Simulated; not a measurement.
## WC: geometry relaxation (part 3 of 3)

WC (slab, 24 atoms in the cell); DFT PBE+D3(BJ), scalar-relativistic, plane waves, PAW, no spin polarisation; cutoff 420 eV, 6×6×1 k-mesh, Gaussian smearing of 0.1 eV. The structure derives from an entry of the Crystallography Open Database. The input holds or restrains some coordinates. It belongs to a series of runs on one base structure; here: clean slab, lower half held.

Geometry of the input (Å; fractional positions):
```
5.8038  0.0000  0.0000
-2.9019  5.0262  0.0000
0.0000  0.0000  24.0817
C  0.3333  0.1667  0.3530
C  0.3333  0.6667  0.3530
C  0.8333  0.1667  0.3530
C  0.8333  0.6667  0.3530
W  0.0000  0.0000  0.4118
W  0.0000  0.5000  0.4118
W  0.5000  0.0000  0.4118
W  0.5000  0.5000  0.4118
C  0.3333  0.1667  0.4706
C  0.3333  0.6667  0.4706
C  0.8333  0.1667  0.4706
C  0.8333  0.6667  0.4706
W  0.0000  0.0000  0.5294
W  0.0000  0.5000  0.5294
W  0.5000  0.0000  0.5294
W  0.5000  0.5000  0.5294
C  0.3333  0.1667  0.5882
C  0.3333  0.6667  0.5882
C  0.8333  0.1667  0.5882
C  0.8333  0.6667  0.5882
W  0.0000  0.0000  0.6470
W  0.0000  0.5000  0.6470
W  0.5000  0.0000  0.6470
W  0.5000  0.5000  0.6470
```

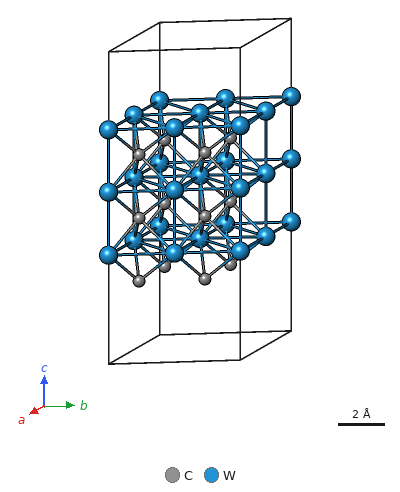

*The geometry at step 3 of the log (ball-and-stick view of the cell of the calculation, with the vacuum cut short, seen slightly off an axis).*

## Output, continued
```
  k-point 6: bands = ["-70.2408", "-70.2408", "-70.2408", "-70.2110", "-70.1749", "-70.1749", "-70.1749", "-70.1463", "-69.9010", "-69.9010", "-69.9010", "-69.8711", "-34.8277", "-34.8277", "-34.8277", "-34.7709", "-34.7475", "-34.7194", "-34.6557", "-34.6557", "-34.6557", "-34.5489", "-34.5169", "-34.4677", "-34.4677", "-34.4677", "-34.4490", "-34.4427", "-34.4427", "-34.4427", "-34.4016", "-34.3950", "-34.3382", "-34.3382", "-34.3382", "-34.3318", "-34.3318", "-34.3318", "-34.1493", "-34.1493", "-34.1493", "-34.1283", "-34.1283", "-34.1283", "-34.0623", "-34.0140", "-34.0140", "-34.0140", "-8.6258", "-8.6258", "-8.6258", "-7.8500", "-7.8500", "-7.8500", "-7.2764", "-6.8901", "-6.1138", "-6.1138", "-6.1138", "-5.1520", "-3.1614", "-2.3426", "-2.3426", "-2.3426", "-2.1533", "-1.9308", "-1.8647", "-1.8647", "-1.8647", "-1.4197", "-1.1989", "-1.1989", "-1.1989", "-0.8715", "-0.8715", "-0.8715", "-0.5604", "-0.0577", "0.1214", "0.1214", "0.1214", "0.3232", "0.5354", "0.5354", "0.5354", "1.0350", "1.0350", "1.0350", "1.1159", "1.1159", "1.1159", "1.9373", "1.9373", "1.9373", "2.0122", "2.0122", "2.0122", "2.5576", "2.5928", "2.7455", "2.7455", "2.7455", "2.7791", "3.0115", "3.0151", "3.1664", "3.1664", "3.1664", "3.5238", "4.4509", "4.4509", "4.4509", "4.6875", "4.6875", "4.6875", "5.5544", "5.5544", "5.5544", "5.7135", "5.8336", "5.8674", "5.8674", "5.8674", "6.2583", "6.2583", "6.2583", "6.5856", "7.6446", "7.7973", "7.7973", "7.7973", "7.9772"]
--- Relaxed structure (5 steps of the walk, 5 accepted, 0 SCFs on fresh bases) ---
  F+E_penalty+E_count = -127619.89859177 eV   max|allowed force component| = 7.300e-3 eV/Å
  atoms:
    - { symbol: C, position: [0.33333333333333326, 0.16666666666666666, 0.35296564039999995] }
    - { symbol: C, position: [0.3333333333333332, 0.6666666666666666, 0.35296564039999995] }
    - { symbol: C, position: [0.8333333333333333, 0.16666666666666666, 0.35296564039999995] }
    - { symbol: C, position: [0.8333333333333333, 0.6666666666666666, 0.35296564039999995] }
    - { symbol: W, position: [-3.4694469519536136e-17, 2.5876291848910314e-17, 0.41177938419999993] }
    - { symbol: W, position: [-5.551115123125783e-17, 0.5, 0.41177938419999993] }
    - { symbol: W, position: [0.4999999999999999, 2.587629184931421e-17, 0.41177938419999993] }
    - { symbol: W, position: [0.4999999999999999, 0.5, 0.41177938419999993] }
    - { symbol: C, position: [0.33333333333333326, 0.16666666666666666, 0.4705931280999999] }
    - { symbol: C, position: [0.3333333333333332, 0.6666666666666666, 0.4705931280999999] }
    - { symbol: C, position: [0.8333333333333333, 0.16666666666666666, 0.4705931280999999] }
    - { symbol: C, position: [0.8333333333333333, 0.6666666666666666, 0.4705931280999999] }
    - { symbol: W, position: [-3.47047432302565e-17, 2.5886565559630683e-17, 0.529339965886726] }
    - { symbol: W, position: [-5.551115123125783e-17, 0.5, 0.529339965886726] }
    - { symbol: W, position: [0.4999999999999999, 2.5886565559749607e-17, 0.529339965886726] }
    - { symbol: W, position: [0.4999999999999999, 0.5, 0.529339965886726] }
    - { symbol: C, position: [0.33333333333333326, 0.16666666666666666, 0.589473807362829] }
    - { symbol: C, position: [0.3333333333333332, 0.6666666666666666, 0.589473807362829] }
    - { symbol: C, position: [0.8333333333333333, 0.16666666666666666, 0.589473807362829] }
    - { symbol: C, position: [0.8333333333333333, 0.6666666666666666, 0.589473807362829] }
    - { symbol: W, position: [-3.485122407577466e-17, 2.603304640514884e-17, 0.6460135188632962] }
    - { symbol: W, position: [-5.551115123125783e-17, 0.5, 0.6460135188632962] }
    - { symbol: W, position: [0.4999999999999999, 2.603304640514231e-17, 0.6460135188632962] }
    - { symbol: W, position: [0.4999999999999999, 0.5, 0.6460135188632962] }
```

## Trajectory as extended XYZ (Å, eV, eV/Å), 5 frames, from step=1 to step=5
```
24
Lattice="5.8038 0.0000 0.0000 -2.9019 5.0262 0.0000 0.0000 0.0000 24.0817" Properties=species:S:1:pos:R:3:forces:R:3 step=1 energy=-127619.80846
C     1.4510    0.8377    8.5000    0.0000   0.0000   4.7297
C     0.0000    3.3508    8.5000    0.0000   0.0000   4.7297
C     4.3529    0.8377    8.5000    0.0000   0.0000   4.7297
C     2.9019    3.3508    8.5000    0.0000   0.0000   4.7297
W     0.0000    0.0000    9.9163    0.0000   0.0000  -5.8299
W    -1.4510    2.5131    9.9163    0.0000   0.0000  -5.8299
W     2.9019    0.0000    9.9163    0.0000   0.0000  -5.8299
W     1.4510    2.5131    9.9163    0.0000   0.0000  -5.8299
C     1.4510    0.8377   11.3327    0.0000   0.0000   1.0556
C     0.0000    3.3508   11.3327    0.0000   0.0000   1.0556
C     4.3529    0.8377   11.3327    0.0000   0.0000   1.0556
C     2.9019    3.3508   11.3327    0.0000   0.0000   1.0556
W     0.0000    0.0000   12.7490    0.0000   0.0000   0.0214
W    -1.4510    2.5131   12.7490    0.0000   0.0000   0.0214
W     2.9019    0.0000   12.7490    0.0000   0.0000   0.0214
W     1.4510    2.5131   12.7490    0.0000   0.0000   0.0214
C     1.4510    0.8377   14.1653    0.0000   0.0000   0.8172
C     0.0000    3.3508   14.1653    0.0000   0.0000   0.8172
C     4.3529    0.8377   14.1653    0.0000   0.0000   0.8172
C     2.9019    3.3508   14.1653    0.0000   0.0000   0.8172
W     0.0000    0.0000   15.5817    0.0000   0.0000  -0.7938
W    -1.4510    2.5131   15.5817    0.0000   0.0000  -0.7938
W     2.9019    0.0000   15.5817    0.0000   0.0000  -0.7938
W     1.4510    2.5131   15.5817    0.0000   0.0000  -0.7938
24
Lattice="5.8038 0.0000 0.0000 -2.9019 5.0262 0.0000 0.0000 0.0000 24.0817" Properties=species:S:1:pos:R:3:forces:R:3 step=2 energy=-127619.87336
C     1.4510    0.8377    8.5000    0.0000   0.0000   4.7379
C     0.0000    3.3508    8.5000    0.0000   0.0000   4.7379
C     4.3529    0.8377    8.5000    0.0000   0.0000   4.7379
C     2.9019    3.3508    8.5000    0.0000   0.0000   4.7379
W     0.0000    0.0000    9.9163    0.0000   0.0000  -5.8123
W    -1.4510    2.5131    9.9163    0.0000   0.0000  -5.8123
W     2.9019    0.0000    9.9163    0.0000   0.0000  -5.8123
W     1.4510    2.5131    9.9163    0.0000   0.0000  -5.8123
C     1.4510    0.8377   11.3327    0.0000   0.0000   1.1084
C     0.0000    3.3508   11.3327    0.0000   0.0000   1.1084
C     4.3529    0.8377   11.3327    0.0000   0.0000   1.1084
C     2.9019    3.3508   11.3327    0.0000   0.0000   1.1084
W     0.0000    0.0000   12.7523    0.0000   0.0000  -0.5076
W    -1.4510    2.5131   12.7523    0.0000   0.0000  -0.5076
W     2.9019    0.0000   12.7523    0.0000   0.0000  -0.5076
W     1.4510    2.5131   12.7523    0.0000   0.0000  -0.5076
C     1.4510    0.8377   14.1750    0.0000   0.0000   0.1649
C     0.0000    3.3508   14.1750    0.0000   0.0000   0.1649
C     4.3529    0.8377   14.1750    0.0000   0.0000   0.1649
C     2.9019    3.3508   14.1750    0.0000   0.0000   0.1649
W     0.0000    0.0000   15.5344    0.0000   0.0000   0.3084
W    -1.4510    2.5131   15.5344    0.0000   0.0000   0.3084
W     2.9019    0.0000   15.5344    0.0000   0.0000   0.3084
W     1.4510    2.5131   15.5344    0.0000   0.0000   0.3084
24
Lattice="5.8038 0.0000 0.0000 -2.9019 5.0262 0.0000 0.0000 0.0000 24.0817" Properties=species:S:1:pos:R:3:forces:R:3 step=3 energy=-127619.89660
C     1.4510    0.8377    8.5000    0.0000   0.0000   4.7390
C     0.0000    3.3508    8.5000    0.0000   0.0000   4.7390
C     4.3529    0.8377    8.5000    0.0000   0.0000   4.7390
C     2.9019    3.3508    8.5000    0.0000   0.0000   4.7390
W     0.0000    0.0000    9.9163    0.0000   0.0000  -5.8289
W    -1.4510    2.5131    9.9163    0.0000   0.0000  -5.8289
W     2.9019    0.0000    9.9163    0.0000   0.0000  -5.8289
W     1.4510    2.5131    9.9163    0.0000   0.0000  -5.8289
C     1.4510    0.8377   11.3327    0.0000   0.0000   1.1323
C     0.0000    3.3508   11.3327    0.0000   0.0000   1.1323
C     4.3529    0.8377   11.3327    0.0000   0.0000   1.1323
C     2.9019    3.3508   11.3327    0.0000   0.0000   1.1323
W     0.0000    0.0000   12.7507    0.0000   0.0000  -0.1490
W    -1.4510    2.5131   12.7507    0.0000   0.0000  -0.1490
W     2.9019    0.0000   12.7507    0.0000   0.0000  -0.1490
W     1.4510    2.5131   12.7507    0.0000   0.0000  -0.1490
C     1.4510    0.8377   14.1903    0.0000   0.0000   0.0984
C     0.0000    3.3508   14.1903    0.0000   0.0000   0.0984
C     4.3529    0.8377   14.1903    0.0000   0.0000   0.0984
C     2.9019    3.3508   14.1903    0.0000   0.0000   0.0984
W     0.0000    0.0000   15.5553    0.0000   0.0000   0.0083
W    -1.4510    2.5131   15.5553    0.0000   0.0000   0.0083
W     2.9019    0.0000   15.5553    0.0000   0.0000   0.0083
W     1.4510    2.5131   15.5553    0.0000   0.0000   0.0083
24
Lattice="5.8038 0.0000 0.0000 -2.9019 5.0262 0.0000 0.0000 0.0000 24.0817" Properties=species:S:1:pos:R:3:forces:R:3 step=4 energy=-127619.89859
C     1.4510    0.8377    8.5000    0.0000   0.0000   4.7408
C     0.0000    3.3508    8.5000    0.0000   0.0000   4.7408
C     4.3529    0.8377    8.5000    0.0000   0.0000   4.7408
C     2.9019    3.3508    8.5000    0.0000   0.0000   4.7408
W     0.0000    0.0000    9.9163    0.0000   0.0000  -5.8637
W    -1.4510    2.5131    9.9163    0.0000   0.0000  -5.8637
W     2.9019    0.0000    9.9163    0.0000   0.0000  -5.8637
W     1.4510    2.5131    9.9163    0.0000   0.0000  -5.8637
C     1.4510    0.8377   11.3327    0.0000   0.0000   1.1184
C     0.0000    3.3508   11.3327    0.0000   0.0000   1.1184
C     4.3529    0.8377   11.3327    0.0000   0.0000   1.1184
C     2.9019    3.3508   11.3327    0.0000   0.0000   1.1184
W     0.0000    0.0000   12.7474    0.0000   0.0000   0.0073
W    -1.4510    2.5131   12.7474    0.0000   0.0000   0.0073
W     2.9019    0.0000   12.7474    0.0000   0.0000   0.0073
W     1.4510    2.5131   12.7474    0.0000   0.0000   0.0073
C     1.4510    0.8377   14.1955    0.0000   0.0000   0.0010
C     0.0000    3.3508   14.1955    0.0000   0.0000   0.0010
C     4.3529    0.8377   14.1955    0.0000   0.0000   0.0010
C     2.9019    3.3508   14.1955    0.0000   0.0000   0.0010
W     0.0000    0.0000   15.5571    0.0000   0.0000  -0.0038
W    -1.4510    2.5131   15.5571    0.0000   0.0000  -0.0038
W     2.9019    0.0000   15.5571    0.0000   0.0000  -0.0038
W     1.4510    2.5131   15.5571    0.0000   0.0000  -0.0038
24
Lattice="5.8038 0.0000 0.0000 -2.9019 5.0262 0.0000 0.0000 0.0000 24.0817" Properties=species:S:1:pos:R:3:forces:R:3 step=5 energy=-127619.89859
C     1.4510    0.8377    8.5000    0.0000   0.0000   4.7409
C     0.0000    3.3508    8.5000    0.0000   0.0000   4.7409
C     4.3529    0.8377    8.5000    0.0000   0.0000   4.7409
C     2.9019    3.3508    8.5000    0.0000   0.0000   4.7409
W     0.0000    0.0000    9.9163    0.0000   0.0000  -5.8637
W    -1.4510    2.5131    9.9163    0.0000   0.0000  -5.8637
W     2.9019    0.0000    9.9163    0.0000   0.0000  -5.8637
W     1.4510    2.5131    9.9163    0.0000   0.0000  -5.8637
C     1.4510    0.8377   11.3327    0.0000   0.0000   1.1183
C     0.0000    3.3508   11.3327    0.0000   0.0000   1.1183
C     4.3529    0.8377   11.3327    0.0000   0.0000   1.1183
C     2.9019    3.3508   11.3327    0.0000   0.0000   1.1183
W     0.0000    0.0000   12.7474    0.0000   0.0000   0.0073
W    -1.4510    2.5131   12.7474    0.0000   0.0000   0.0073
W     2.9019    0.0000   12.7474    0.0000   0.0000   0.0073
W     1.4510    2.5131   12.7474    0.0000   0.0000   0.0073
C     1.4510    0.8377   14.1955    0.0000   0.0000   0.0010
C     0.0000    3.3508   14.1955    0.0000   0.0000   0.0010
C     4.3529    0.8377   14.1955    0.0000   0.0000   0.0010
C     2.9019    3.3508   14.1955    0.0000   0.0000   0.0010
W     0.0000    0.0000   15.5571    0.0000   0.0000  -0.0038
W    -1.4510    2.5131   15.5571    0.0000   0.0000  -0.0038
W     2.9019    0.0000   15.5571    0.0000   0.0000  -0.0038
W     1.4510    2.5131   15.5571    0.0000   0.0000  -0.0038
```

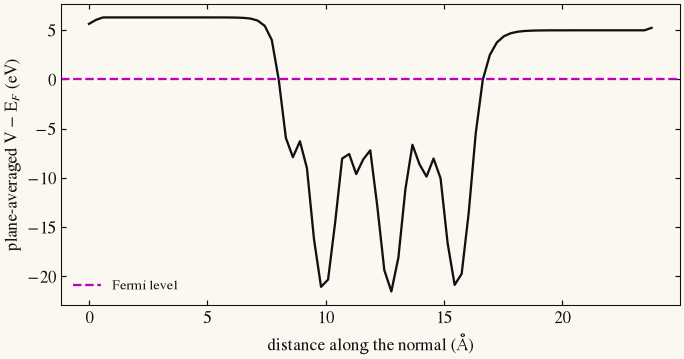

*Plane average of the electrostatic potential energy of an electron across the cell, from the Fermi level.*

The vacuum level lies 4.98 eV above the Fermi level on the upper side and 6.29 eV on the lower.

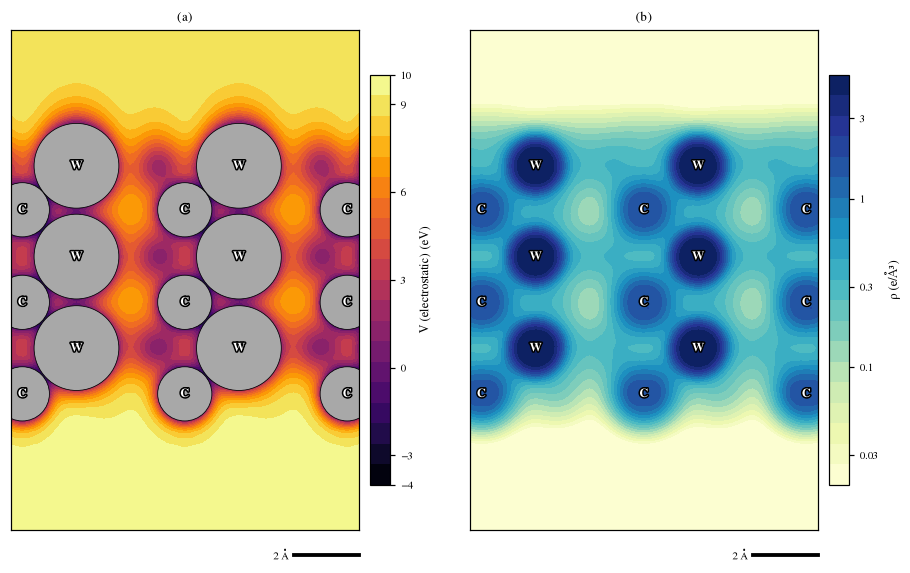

*(a) electrostatic potential (local pseudopotential plus Hartree) felt by an electron; (b) valence electron density on the (110) plane of the calculation cell, a cut from vacuum to vacuum. Grey discs, where drawn, cover atomic cores.*

Atoms in the plane: C and W. W–C (2.16 Å): the density is about 0.72 e/Å³ at the midpoint. W–W (2.83 Å): the density is about 0.36 e/Å³ at the midpoint. W–C (2.19 Å): ρ is about 0.72 e/Å³ halfway. The density dies away to nearly zero in the vacuum. In a PAW calculation such maps are meaningful between the atoms, not at the nuclei.

## Summary

- outcome: converged under the restraints of the input
- electrons treated: 216
- free energy: −127619.8986 eV
- work function, top face: 4.98 eV
- work function, bottom face: 6.29 eV
- Fermi energy: 3.705 eV
- gap on the k-point mesh: none (metallic)
- final volume: 702.50 Å³
- work function (upper face): 4.98 eV
- largest force (length of the vector) at the end, held atoms and coordinates included: 5.864 eV/Å
- hardware: 4 threads of Intel Xeon (Granite Rapids), 32 GiB of memory available, shared host
- wall time: 50 s (CPU time 3.2 min)
- peak memory: 2.1 GiB

## Remarks

The program warns: the exchange-correlation potential is rough where the density is thin. Spin–orbit coupling is left out, which matters for W.
